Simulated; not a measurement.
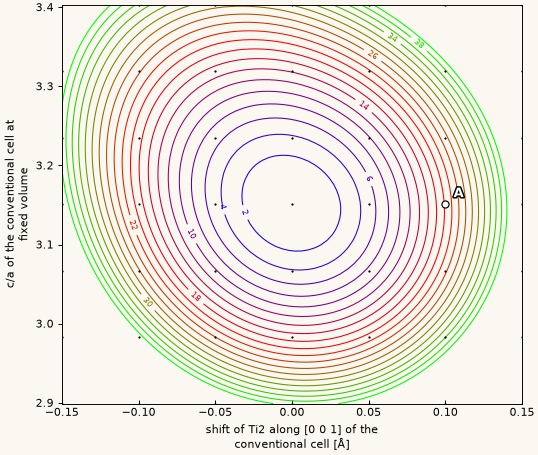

Ti3Al (P-6m2, No. 187; 4 atoms in the cell). 
- The energy is mapped over a free internal coordinate and the cell.
- First axis: shift of Ti2 along [0 0 1] of the conventional cell, Cartesian (0 0 1), its symmetry partners moved as symmetry demands (measured in the relaxed cell). Second axis: c/a of the conventional cell at fixed volume.
- Nothing is relaxed (all other coordinates fixed).
- The grid has 7 × 7 points.
- Points are written as (first, second).
- All energies are given in meV/atom relative to the lowest grid point.
- Method: DFT PBE, scalar-relativistic, plane waves, PAW. Settings: cutoff 520 eV, k-mesh 15×15×6 in the order of the run's cell vectors, gaussian smearing 0.15 eV, no spin polarisation.

In the figure: contour lines labelled in meV/atom (none above 40), dots at the grid points, the point A. Between grid points the surface is interpolated.

Which way does the force act at A, and how strong is it?

Answer. A, at (0.10 Å, 3.151), is not a stationary point. The computed force is 410 meV/atom for each Å towards smaller values of the first coordinate and 12 meV/atom for each unit towards smaller values of the second coordinate.

PAW datasets: the set soft_1.

Run time: the run behind this (4 atoms in its input) took 16 min of wall time on 2 threads of Arm Neoverse N1. Launch command: `dft run input.yaml --threads 2 --pin off --max-ram 4096MiB --backend cpu --events-out ev --progress --plain --runs-dir out`. The host was shared with other jobs. The program was a development build.
